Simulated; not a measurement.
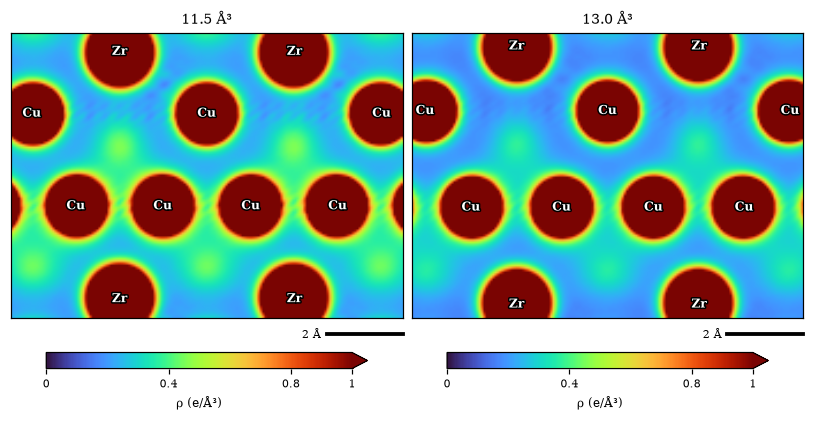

ZrCu$_{5}$. The valence charge density (pseudo) of cells scaled evenly to different volumes (given per atom above each panel), on the (11̄0) plane of each (indices in the axes of the cell below), at one length scale and on one colour scale.

Computed without spin polarisation.

Computed with DFT PBEsol, scalar-relativistic, plane waves, PAW.

In a PAW calculation such maps are meaningful between the atoms, not at the nuclei.

The largest cell:

```
CELL_PARAMETERS angstrom
0.00000 3.39403 3.39403
3.39403 0.00000 3.39403
3.39403 3.39403 0.00000
ATOMIC_POSITIONS crystal
Zr 0.00000 0.00000 0.00000
Cu 0.75000 0.75000 0.75000
Cu 0.37576 0.87273 0.37576
Cu 0.37576 0.37576 0.87273
Cu 0.37576 0.37576 0.37576
Cu 0.87273 0.37576 0.37576
```

| volume (Å³/atom) | Cu–Cu contact in the plane (Å) | ρ at its midpoint (e/Å³) | pressure (GPa) | 
| --- | --- | --- | --- |
| 11.47 | 2.286 | 0.443 | 27.6 | 
| 12.25 | 2.337 | ? | ? | 
| 13.03 | 2.385 | 0.334 | 0.0 | 

Question: Estimate the missing row, and compare with the calculation.

Answer: Over the known rows ln ρ falls by 2.85 per Å of Cu–Cu distance (the line through the two), which gives 0.383 e/Å³ at 2.337 Å; the calculation gives 0.376 e/Å³. For the pressure, a straight line in volume between the neighbouring rows gives 13.8 GPa; the calculation gives 11.5, lower because pressure rises ever faster on compression.

Wall time of the runs with 6 atoms in the input: PBEsol relaxation (2 runs), 14 to 54 s each; PBEsol single point, 2.6 min. They ran on one thread of AMD EPYC 9R45 (Zen 5) or Arm Neoverse V2. Launch command: `dft run input.yaml --threads 1 --pin off --max-ram 2560MiB --backend cpu --events-out ev --progress --plain --runs-dir out`. The times give a sense of scale, and aren't a controlled comparison. The hosts were shared, so the times are rough. The program was a development build.
